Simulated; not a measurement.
# TiPt: fixed spin moment, part 4 of 4

Does TiPt want a moment, and how stiff is it? The total moment is held at a row of values. The runs shown use PAW.

DFT LDA; a database cell (COD). The steps go on from the part before.

### Step 13. Field of 600 T on the spins, PAW

Contents of input.yaml:

```yaml
crystal:
  lattice:
    - [3.192, 0.0, 0.0]
    - [0.0, 3.192, 0.0]
    - [0.0, 0.0, 3.192]
  atoms:
    - { symbol: Ti, position: [0.5, 0.5, 0.5], spin: 0.05 }
    - { symbol: Pt, position: [0.0, 0.0, 0.0], spin: 0.05 }
magnetization:
  spin_polarized: true
  magnetic_field: 600
kpoints:
  mp_grid: { grid: [10, 10, 10] }
scf:
  occupations: { method: fermi_dirac, width: 0.08 }
  convergence: { dr2_threshold: 1.0e-10 }
  lower_state_search: "off"
hamiltonian:
  xc: lda
  pseudopotentials: { kind: paw }
output:
  forces: true
  stress: true
  eigenvalues: true
```

Command:

```console
> dft run input.yaml --threads 1 --pin off --max-ram 3072MiB --backend cpu --events-out ev --progress --plain --runs-dir out
```

The log of the run, shortened:

```text
[...]
Pseudopotentials: kind: paw
Pseudopotential: Ti, paw, valence charge 12, recommended cutoff 420 eV (normal)
Pseudopotential: Pt, paw, valence charge 18, recommended cutoff 420 eV (normal)
Functional definition: SPW92
[...]
Crystal: 2 atoms, lattice volume = 32.523 Å³
Basis set: ecut = 420 eV, 619 PW (Γ)
Bands: 20, of which v1, the nominal top of the filled ones, is band 15 counted from 1 (14 counted from 0)
[...]
Fermi energy:    17.979250 eV
[...]
--- Forces (eV/Å), atoms counted from 1 ---
  atom   1  Ti     0.00000000     0.00000000     0.00000000
  atom   2  Pt    -0.00000000     0.00000000     0.00000000
[...]
--- Stress (GPa, compression-positive) ---
      -13.253454       0.000000       0.000000
        0.000000     -13.253454       0.000000
        0.000000       0.000000     -13.253454
  P = ⅓ Tr σ = -13.2535 GPa (-132.535 kbar)
--- Band table (eV; the first three rows and the last of 112) ---
[... band rows left out ...]
[...]
```

Run time: 6.9 s. Hardware: 1 thread of Arm Neoverse V1, shared host; peak memory 0.33 GiB.

Read from it: total moment 0.22 μB; site moments Ti1 0.15, Pt2 0.03 μB; pressure -13.25 GPa; no gap.

### Step 14. Side by side

The reference is each method's run without spin polarisation. Energies of runs in a field hold the field's term.

```
                              run  method  energy from the method's reference (meV/atom)  total moment (μB)  largest site moment (μB)  cycles   time
free moments from the typed start     PAW                                            0.0               0.00                      0.00      18   10 s
             no spin polarisation     PAW                                            0.0                  –                         –       6  2.5 s
        total moment held at 0 μB     PAW                                            0.0               0.00                      0.00       9  3.7 s
      total moment held at 0.2 μB     PAW                                            1.6               0.20                      0.13      10  4.6 s
      total moment held at 0.4 μB     PAW                                            6.2               0.40                      0.26      10  4.6 s
      total moment held at 0.7 μB     PAW                                           18.8               0.70                      0.45      10  6.2 s
        total moment held at 1 μB     PAW                                           38.1               1.00                      0.63       9  4.2 s
      total moment held at 1.5 μB     PAW                                           94.0               1.50                      0.91      10  4.7 s
        total moment held at 2 μB     PAW                                          224.3               2.00                      1.11      10  5.6 s
      total moment held at 2.8 μB     PAW                                          602.7               2.80                      1.42       9  4.4 s
      field of 300 T on the spins     PAW                                           -0.5               0.11                      0.07      17  6.9 s
      field of 600 T on the spins     PAW                                           -1.9               0.22                      0.15      17  6.9 s
```

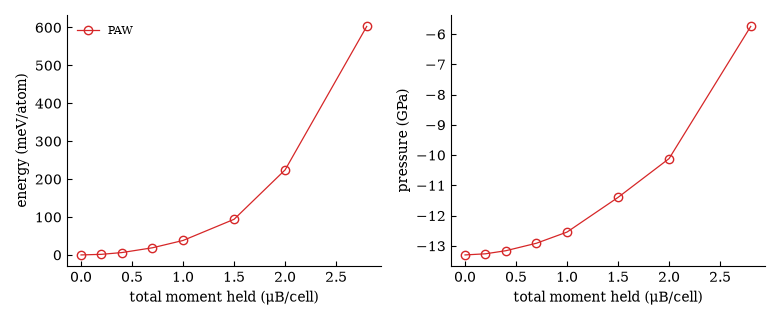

Energy and pressure against the moment held.

### Step 15. Summary of results

The summary covers parts 1 to 4.

| quantity | value |
| --- | --- |
| free moment (PAW) | 0.00 μB/cell |
| gain by magnetism (PAW) | 0.0 meV/atom |
| moment in 300 T (PAW) | 0.110 μB/cell |

In words: By PAW the moments die away or gain nothing: the crystal is non-magnetic at this level. Among the values held (PAW) the energy is lowest at 0.00 μB (+0.0 meV/atom) and highest at 2.80 μB (+602.7). A field of 300 T moves the moment from 0.000 to 0.110 μB a cell, 0.37 μB per 1000 T if taken as linear, which it needn't be. Spin fluctuations and temperature are left out. The magnetic state is the one reached from the start moments in this cell; it needn't be the ground state. Spin-orbit coupling is left out, though the cell holds Pt; in elements this heavy it can shift bands and gaps by tenths of an eV. The k mesh (10×10×10) wasn't tested for convergence.
